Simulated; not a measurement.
**Two runs on YHg**

System: YHg (P4mm, 2 atoms in the cell).
Method of the first run: DFT PBEsol, scalar-relativistic, plane waves, PAW, no spin polarisation.

The structure derives from an entry of the Crystallography Open Database. Text and figures count atoms from 1; the logs count them from 0 in places.

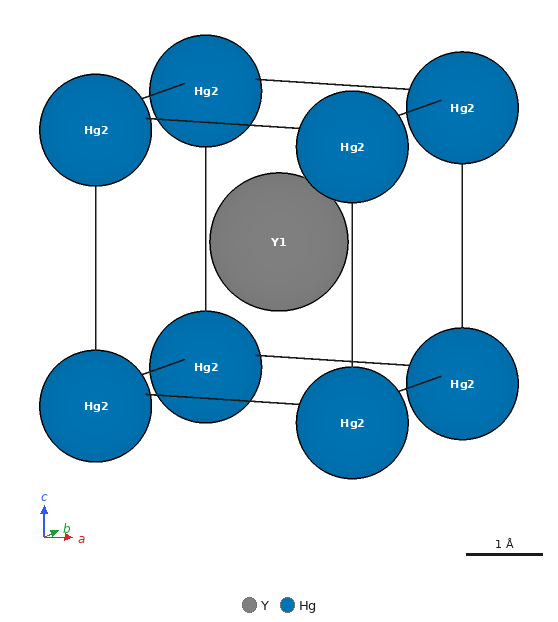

**Figure 1.** The structure (spheres-only view of the cell of the calculation, set on other vectors, seen slightly off an axis; atoms are numbered from 1 in the order of the input). An atom can appear more than once, as a periodic image.

The input, the first run:
```yaml
crystal:
  lattice:
    - [3.682, 0.0, 0.0]
    - [0.0, 3.682, 0.0]
    - [0.0, 0.0, 3.682]
  atoms:
    - { symbol: "Y", position: [0.5, 0.5, 0.5] }
    - { symbol: Hg, position: [0.0, -0.0543183053, 0.0] }
basis:
  ecutwfc: 420
kpoints:
  mp_grid: { grid: [14, 14, 14] }
hamiltonian:
  xc: pbesol
scf:
  occupations: { method: gaussian, width: 0.15 }
output:
  forces: true
  stress: true
  eigenvalues: true
  write_density: true
  write_potential: true
  elf: true
  volumetric_format: npy
```

Launched with:
```bash
dft run input.yaml --threads 1 --pin off --max-ram 2560MiB --backend cpu --events-out ev --progress --plain --runs-dir out
```

Hardware: 1 thread of Arm Neoverse V2, 24 GiB of memory available, shared host.

Output, shortened to warnings, some set-up lines, iterations and results (the first run):
```
Basis set: ecut = 420 eV, 949 PW (Γ), exchange–correlation on 50×50×50 points (8 copies of the dense FFT grid, shifted against one another)
Symmetry: 8 space group operations
k-points: 288 of 2744 (time reversal used)
Initial density: superposition of atomic densities (neutral atoms: chi_scale 0, normalization atom), corrected by the library's trained network
[...]
SCF iter   1: F=—  HF=-17464.275916 eV  |F-HF|=—  |Δ(HF+E_count)|=         —  Δρ=3.55e-3  dr2=5.98e-3  ethr=1.77e-3  ⟨swp⟩=4.9  Hψ=22686  notcnv=0
SCF iter   2: F=—  HF=-17464.275518 eV  |F-HF|=—  |Δ(HF+E_count)|=   3.98e-4  Δρ=1.71e-3  dr2=1.39e-3  ethr=1.93e-5  ⟨swp⟩=2.1  Hψ=9862  notcnv=0
SCF iter   3: F=—  HF=-17464.275091 eV  |F-HF|=—  |Δ(HF+E_count)|=   4.27e-4  Δρ=4.74e-4  dr2=1.22e-4  ethr=4.48e-6  ⟨swp⟩=2.2  Hψ=7961  notcnv=0
SCF iter   4: F=—  HF=-17464.275065 eV  |F-HF|=—  |Δ(HF+E_count)|=   2.66e-5  Δρ=9.29e-5  dr2=3.42e-6  ethr=3.94e-7  ⟨swp⟩=2.5  Hψ=8827  notcnv=0
SCF iter   5: F=—  HF=-17464.275072 eV  |F-HF|=—  |Δ(HF+E_count)|=   7.67e-6  Δρ=1.88e-5  dr2=2.12e-7  ethr=1.10e-8  ⟨swp⟩=2.9  Hψ=9103  notcnv=0
SCF iter   6: F=-17464.275072 eV  HF=-17464.275072 eV  |F-HF|=2.49e-9  |Δ(HF+E_count)|=   1.50e-8  Δρ=4.09e-6  dr2=7.65e-9  ethr=3.23e-10  ⟨swp⟩=8.0  Hψ=32695  notcnv=0
SCF 1 converged in 6 iterations: F = -17464.275072 eV  dr2 = 7.65e-9
SCF converged after 6 iterations
Free energy (F): -17464.275072 eV
Harris-Foulkes:  -17464.275072 eV  (|F-HF|=2.49e-9)
Internal energy: -17464.252041 eV  (E = F + TS)
E sigma→0 (E₀):  -17464.263557 eV
Entropy (-TS):   -0.023031 eV (-11.515 meV/atom)
Fermi energy:    13.734506 eV
--- Per-component energies (eV) ---
  E_band       = -500.543599
  E_kinetic    = 909.511439
  E_local      = -3340.807566  (includes V_loc(G=0)·N_el)
  E_nonlocal   = 124.236053
  E_hartree    = 1382.313884
  E_xc         = -392.502753
  E_vxc        = -462.320967  (∫ρ·V_xc dr)
  E_paw        = -12572.230509  (= ΣΔE_a)
  E_vpaw       = -495.787429  (= ΣTr[D̂ρ^β])
  E_aug_tail   = 0.000882  (compensation charges beyond the density's cutoff)
  E_ewald      = -3575.250896
  E_core_change = 0.477424  (= ΣΔE_core)
  E_smearing   = -0.023031  (= −TS)
  E_closure    = 0.000000  (closes the sum)
  Σ components = -17464.275072   (vs F -17464.275072, Δ=0.00e0)
--- Forces (eV/Å), atoms counted from 1 ---
  atom   1  Y      0.00000000    -0.42551209     0.00000000
  atom   2  Hg    -0.00000000     0.42552275     0.00000000
  max |Σ_I F_I| component: 1.07e-5 eV/Å
--- Stress (GPa, compression-positive) ---
       -0.150948       0.000000       0.000000
       -0.000000      -0.526575       0.000000
        0.000000       0.000000      -0.150948
  P = ⅓ Tr σ = -0.2762 GPa (-2.762 kbar)
```

The second run used a changed input.

The two runs side by side:

```csv
quantity,the first run,the second run
outcome,converged,converged
free energy per atom (eV),−8732.1375,−8732.1536
"energy per atom, smearing taken to zero (eV)",−8732.1318,−8732.1478
gap on the mesh (eV),0.00,0.00
pressure (GPa),−0.28,−0.79
largest force (eV/Å),0.426,0.215
SCF iterations,6,6
irreducible k-points,288,288
plane waves at Γ,949,949
wall time (shared host),25 s,25 s
```

Which change of the input explains these differences?

The change (lines with − go, lines with + come):
```diff
-    - { symbol: Hg, position: [0.0, -0.0543183053, 0.0] }
+    - { symbol: Hg, position: [0.0, -0.0271591526, 0.0] }
```

With the same functional and potentials, the second run lies 16.0 meV per atom lower. The pressure goes from −0.28 to −0.79 GPa. The largest force goes from 0.426 to 0.215 eV/Å. The number of SCF iterations is the same.

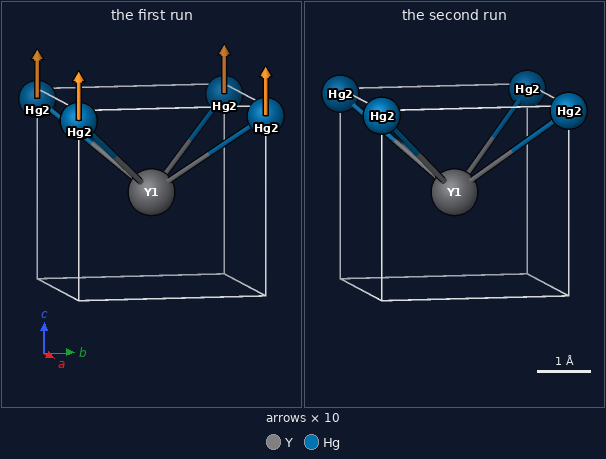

**Figure 2.** The two input geometries at one scale (ball-and-stick view of the cell of the calculation, set on other vectors, seen slightly off an axis). The orange arrows on the first give the shifts of the atoms relative to the cell, magnified 10 times. Hg2 moves most: 0.10 Å. Y stays in place. The cell stays as it was. Among the contacts that change: Y1–Hg2 3.308 → 3.247 Å.

Output, shortened to warnings, some set-up lines, iterations and results (the second run):
```
Basis set: ecut = 420 eV, 949 PW (Γ), exchange–correlation on 50×50×50 points (8 copies of the dense FFT grid, shifted against one another)
Symmetry: 8 space group operations
k-points: 288 of 2744 (time reversal used)
Initial density: superposition of atomic densities (neutral atoms: chi_scale 0, normalization atom), corrected by the library's trained network
[...]
SCF iter   1: F=—  HF=-17464.308106 eV  |F-HF|=—  |Δ(HF+E_count)|=         —  Δρ=3.53e-3  dr2=6.09e-3  ethr=1.77e-3  ⟨swp⟩=4.9  Hψ=22628  notcnv=0
SCF iter   2: F=—  HF=-17464.307622 eV  |F-HF|=—  |Δ(HF+E_count)|=   4.85e-4  Δρ=1.69e-3  dr2=1.39e-3  ethr=1.97e-5  ⟨swp⟩=2.1  Hψ=9861  notcnv=0
SCF iter   3: F=—  HF=-17464.307170 eV  |F-HF|=—  |Δ(HF+E_count)|=   4.51e-4  Δρ=4.79e-4  dr2=1.22e-4  ethr=4.49e-6  ⟨swp⟩=2.1  Hψ=7796  notcnv=0
SCF iter   4: F=—  HF=-17464.307142 eV  |F-HF|=—  |Δ(HF+E_count)|=   2.81e-5  Δρ=9.30e-5  dr2=3.02e-6  ethr=3.93e-7  ⟨swp⟩=2.4  Hψ=8806  notcnv=0
SCF iter   5: F=—  HF=-17464.307150 eV  |F-HF|=—  |Δ(HF+E_count)|=   7.98e-6  Δρ=1.86e-5  dr2=2.02e-7  ethr=9.73e-9  ⟨swp⟩=2.7  Hψ=8856  notcnv=0
SCF iter   6: F=-17464.307150 eV  HF=-17464.307150 eV  |F-HF|=1.40e-9  |Δ(HF+E_count)|=   1.18e-8  Δρ=3.83e-6  dr2=6.04e-9  ethr=3.23e-10  ⟨swp⟩=7.5  Hψ=31399  notcnv=0
SCF 1 converged in 6 iterations: F = -17464.307150 eV  dr2 = 6.04e-9
SCF converged after 6 iterations
Free energy (F): -17464.307150 eV
Harris-Foulkes:  -17464.307150 eV  (|F-HF|=1.40e-9)
Internal energy: -17464.284079 eV  (E = F + TS)
E sigma→0 (E₀):  -17464.295615 eV
Entropy (-TS):   -0.023071 eV (-11.536 meV/atom)
Fermi energy:    13.745873 eV
--- Per-component energies (eV) ---
  E_band       = -500.104173
  E_kinetic    = 909.220562
  E_local      = -3333.191538  (includes V_loc(G=0)·N_el)
  E_nonlocal   = 124.241000
  E_hartree    = 1378.768590
  E_xc         = -392.407382
  E_vxc        = -462.194069  (∫ρ·V_xc dr)
  E_paw        = -12572.198736  (= ΣΔE_a)
  E_vpaw       = -495.715342  (= ΣTr[D̂ρ^β])
  E_aug_tail   = 0.000885  (compensation charges beyond the density's cutoff)
  E_ewald      = -3579.194885
  E_core_change = 0.477424  (= ΣΔE_core)
  E_smearing   = -0.023071  (= −TS)
  E_closure    = 0.000000  (closes the sum)
  Σ components = -17464.307150   (vs F -17464.307150, Δ=0.00e0)
--- Forces (eV/Å), atoms counted from 1 ---
  atom   1  Y     -0.00000000    -0.21492760     0.00000000
  atom   2  Hg    -0.00000000     0.21493445     0.00000000
  max |Σ_I F_I| component: 6.84e-6 eV/Å
--- Stress (GPa, compression-positive) ---
       -0.759354      -0.000000       0.000000
       -0.000000      -0.854047       0.000000
        0.000000       0.000000      -0.759354
  P = ⅓ Tr σ = -0.7909 GPa (-7.909 kbar)
```

For both runs: Spin–orbit coupling is left out, which matters for Hg.
